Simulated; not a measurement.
Read the following structure.

```cif
data_structure
_symmetry_space_group_name_H-M 'P 1'
_symmetry_Int_Tables_number 1
_cell_length_a 4.1052
_cell_length_b 4.1052
_cell_length_c 2.8913
_cell_angle_alpha 90.000
_cell_angle_beta 90.000
_cell_angle_gamma 90.000
_cell_volume 48.73
loop_
_atom_site_label
_atom_site_type_symbol
_atom_site_fract_x
_atom_site_fract_y
_atom_site_fract_z
_atom_site_occupancy
Al1 Al 0.50000 0.00000 0.50000 1
Al2 Al 0.00000 0.50000 0.50000 1
Cu1 Cu 0.00000 0.00000 0.00000 1
```

**Give a crystallographic description of this input.**

Formula: Al$_{2}$Cu. The structure has P4/mmm (No. 123) symmetry and a primitive tetragonal lattice. The cell has 3 atoms, namely 2 Al, 1 Cu. The coordination shell of Al holds four Cu at 2.51 Å. Cu sits among eight Al in a cubic arrangement at 2.51 Å. Some metal-metal contacts may not be counted. The bonds build a three-dimensional framework.

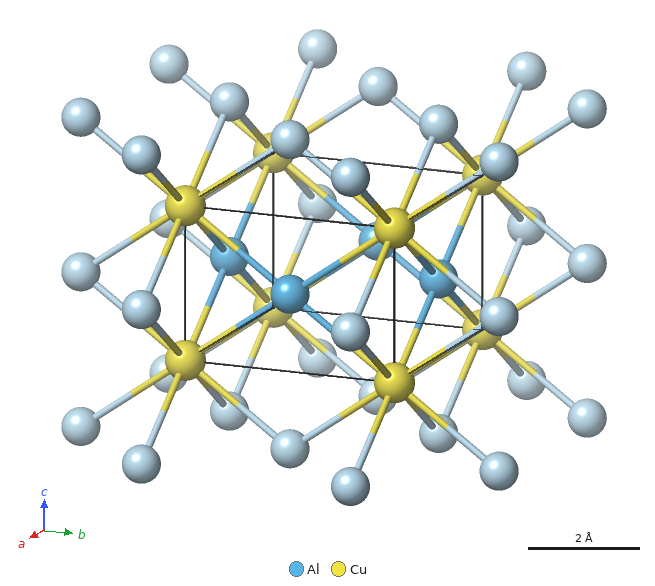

This ball-and-stick model is shown slightly off an axis. The frame is the conventional unit cell; atoms at its boundary are shown with their periodic copies. The first bonded neighbours in the surrounding cells are also shown, in fainter colours.

Origin of the cell: a structure listed in the Materials Project. Earlier steps of the study may have refined or changed the cell and positions. An electronic-structure calculation with the program was run on it.

The r2SCAN single point behind this (3 atoms in its input) took 2.4 s (wall time) on one thread of Intel Xeon 6975P-C (Granite Rapids), with a peak memory of 0.46 GiB. Command: `dft run input.yaml --threads 1 --pin off --max-ram 2560MiB --backend cpu --events-out ev --progress --plain --runs-dir out`. The host was shared with other jobs. The program was a development build.
